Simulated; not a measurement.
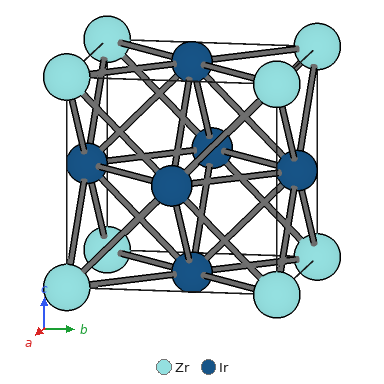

System: ZrIr₃, space group Pm-3m (No. 221). The picture shows the conventional cell.

Structure:
```
CELL_PARAMETERS angstrom
3.94000 0.00000 0.00000
0.00000 3.94000 0.00000
0.00000 0.00000 3.94000
ATOMIC_POSITIONS crystal
Zr 0.00000 0.00000 0.00000
Ir 0.00000 0.50000 0.50000
Ir 0.50000 0.00000 0.50000
Ir 0.50000 0.50000 0.00000
```

Computed with an electronic-structure code: periodic Kohn-Sham DFT of a crystal at fixed atoms, scaled to the stated factor times the given cell; pressure positive in compression. Level: LDA.

- method: frozen-core PAW
- relativity: scalar
- k mesh: 9×9×9
- occupations: Fermi–Dirac
- smearing width: 0.03 eV
- wave cutoff: 420 eV
- PAW set: soft_2

V(given) is 15.29 Å³/atom.

What does the calculation give for the pressure and largest field gradient Vzz against V/V(given)? The V/V(given) takes the values 0.94, 0.98, 1.00, 1.01, 1.04.

The pressure falls from 13.5 GPa at V/V(given) 0.94 to −16.7 GPa at 1.04, and changes sign near 0.98. The largest field gradient Vzz rises from −4.411 1e21 V/m² at V/V(given) 0.94 to −1.608 1e21 V/m² at 1.04. The volume at zero pressure from a fit of the pressures is 14.9 Å³/atom. The bulk modulus from that fit is 315 GPa.

```json
{"V/V(given)": "0.94", "pressure (GPa)": "13.5", "largest field gradient Vzz (1e21 V/m²)": "-4.411"}
{"V/V(given)": "0.98", "pressure (GPa)": "-0.8", "largest field gradient Vzz (1e21 V/m²)": "-3.168"}
{"V/V(given)": "1.00", "pressure (GPa)": "-6.7", "largest field gradient Vzz (1e21 V/m²)": "-2.612"}
{"V/V(given)": "1.01", "pressure (GPa)": "-9.4", "largest field gradient Vzz (1e21 V/m²)": "-2.346"}
{"V/V(given)": "1.04", "pressure (GPa)": "-16.7", "largest field gradient Vzz (1e21 V/m²)": "-1.608"}
```

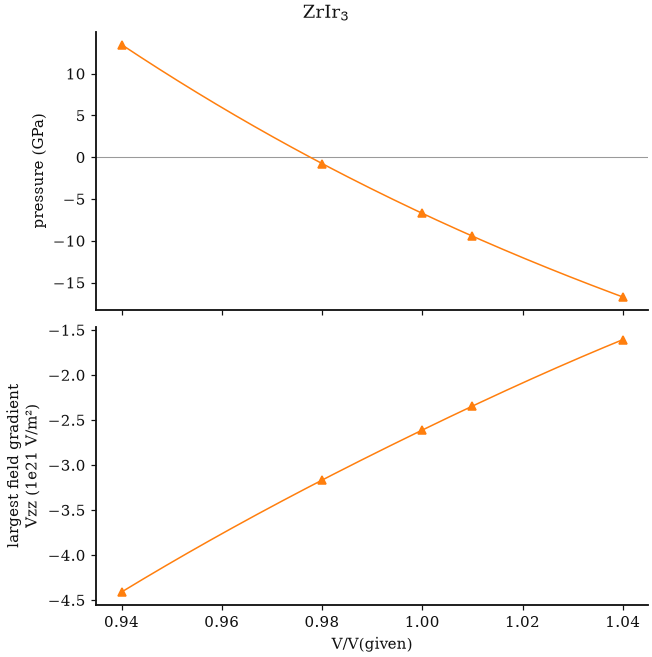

Limits of the calculation: PAW files made with PBE; field gradient without spin-orbit coupling on heavy atoms; no gap: field gradients move with the k mesh; no spin-orbit coupling on heavy atoms.

Run times: 5 timed runs behind this (inputs of 4 atoms) took 5.3 to 27 s of wall time each (median 6.1 s), on one thread of Arm Neoverse V2. Launch command: `dft run input.yaml --threads 1 --pin off --max-ram 4096MiB --backend cpu --events-out ev --progress --plain --runs-dir out`. The hosts were shared, so the times are rough. The program was a development build.
